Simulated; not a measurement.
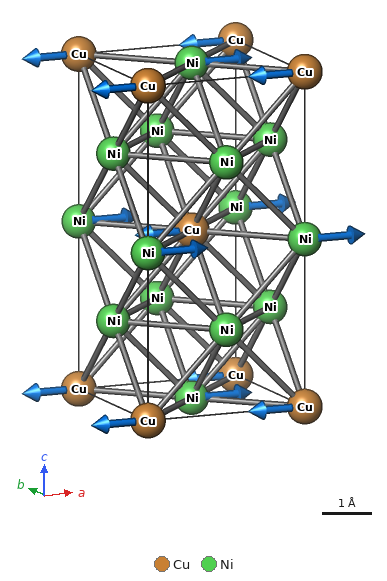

One vibrational mode of crystalline CuNi$_{3}$ at the zone centre. The blue arrows give the relative displacements of the atoms. A ball-and-stick model of the conventional cell (2 times the calculation's cell), seen slightly off an axis. Lengths and directions refer to the drawn axes.

Level of theory: DFT PBE, scalar-relativistic, plane waves, PAW. (plane-wave cutoff 420 eV; k-point mesh 18 × 18 × 18; occupations gaussian; smearing width 0.2 eV; collinear spin)

The frequencies depend somewhat on the k-mesh and the smearing.

Describe the mode and give its frequency.

This is the E_u mode (doubly degenerate; one member of the set is drawn) at 245 cm⁻¹, optical level 5 of 6, counted from below, infrared-active by symmetry. The Ni (4d) atoms stay at rest; the Ni (2b) sublattice moves against the Cu sublattice, along a; the kinetic energy is shared as Ni 52 %, Cu 48 %. In this calculation the crystal has no gap, so free carriers would screen its infrared response.

Time and hardware: a run of the PBE phonon calculation behind this took 35 min of wall time on 4 threads of Arm Neoverse V1, with a peak memory of 5.4 GiB. The host was shared with other jobs. The program was a development build.
